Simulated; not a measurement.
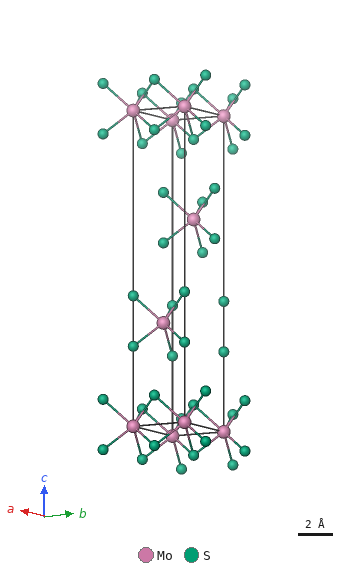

Solid MoS2 (set up in R3m), before the relaxation. The picture is a ball-and-stick view of the conventional cell (3 times the calculation's cell), seen from a free direction. Lengths and directions refer to the drawn axes.

Level of theory: DFT PBE, scalar-relativistic, plane waves, PAW.

The input:
```yaml
crystal:
  lattice:
    - [1.5921519155, 0.919229337, 6.4820983796]
    - [-1.5921519155, 0.919229337, 6.4820983796]
    - [0.0, -1.838458674, 6.4820983796]
  atoms:
    - { symbol: Mo, position: [0.99977504, 0.99977504, 0.99977504] }
    - { symbol: S, position: [0.41293022, 0.41293022, 0.41293022] }
    - { symbol: S, position: [0.25329574, 0.25329574, 0.25329574] }
basis:
  ecutwfc: 420
kpoints:
  mp_grid: { grid: [12, 12, 12] }
hamiltonian:
  xc: pbe
scf:
  occupations: { method: gaussian, width: 0.02 }
output:
  forces: true
  stress: true
  eigenvalues: true
  write_density: true
  write_potential: true
  elf: true
  volumetric_format: npy
relax:
  adjacent_minimum: "off"
  f_tol: 0.005
  max_steps: 80
  cell: { stress_tol: 0.05 }
```

Run as
```bash
dft run input.yaml --threads 4 --pin off --max-ram 10240MiB --backend cpu --events-out ev --progress --plain --runs-dir out
```

### Where does the relaxation end?

After 10 accepted moves (12 points after the start) the energy has fallen by 5.8 meV per atom. Largest force component: 0.16 eV/Å at the start, 0.0007 eV/Å at the end. The pressure goes from 1.36 to 0.00 GPa. The SCF was repeated twice at an unchanged geometry on a basis and grid sized afresh for the cell, which shifted the energy by 0.5 meV per atom at most. The largest moves relative to the cell, 0.22 Å, are those of S2 and S3. S2 goes along −c. Mo stays in place. Cell: a = b 3.184 → 3.185 Å (0.0 %), c 19.446 → 22.315 Å (+14.8 %). Volume +14.8 %. Among the contacts that change: Mo1–S2 2.406 → 2.413 Å. The space group stays R3m (No. 160).

History of the run:

| step | E − E(0), meV/atom | largest force component, eV/Å | pressure, GPa | volume, Å³/atom | note |
| --- | --- | --- | --- | --- | --- |
| 0 | 0.00 | 0.1594 | 1.36 | 18.974 |  |
| 1 | -2.58 | 0.0405 | 0.07 | 19.438 |  |
| 2 | -4.11 | 0.0109 | -0.19 | 20.103 |  |
| 3 | -4.99 | 0.0316 | 0.46 | 20.727 |  |
| 4 | -5.11 | 0.0294 | 0.19 | 20.864 |  |
| 5 | -5.12 | 0.0206 | -0.09 | 20.984 |  |
| 6 | -5.13 | 0.0017 | 0.01 | 20.984 |  |
| 7 | -5.61 | 0.0017 | 0.04 | 20.984 | same geometry, new basis |
| 8 | -5.71 | 0.0097 | 0.04 | 21.313 |  |
| 9 | -5.73 | 0.0135 | 0.06 | 21.640 |  |
| 10 | -5.73 | 0.0002 | 0.00 | 21.675 |  |
| 11 | -5.72 | 0.0008 | 0.00 | 21.785 |  |
| 12 | -5.80 | 0.0007 | 0.00 | 21.785 | same geometry, new basis |

The end point in the same view:

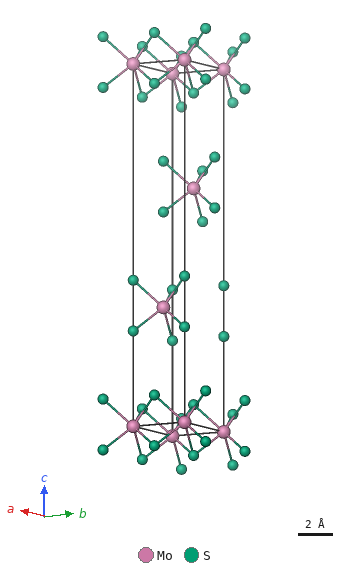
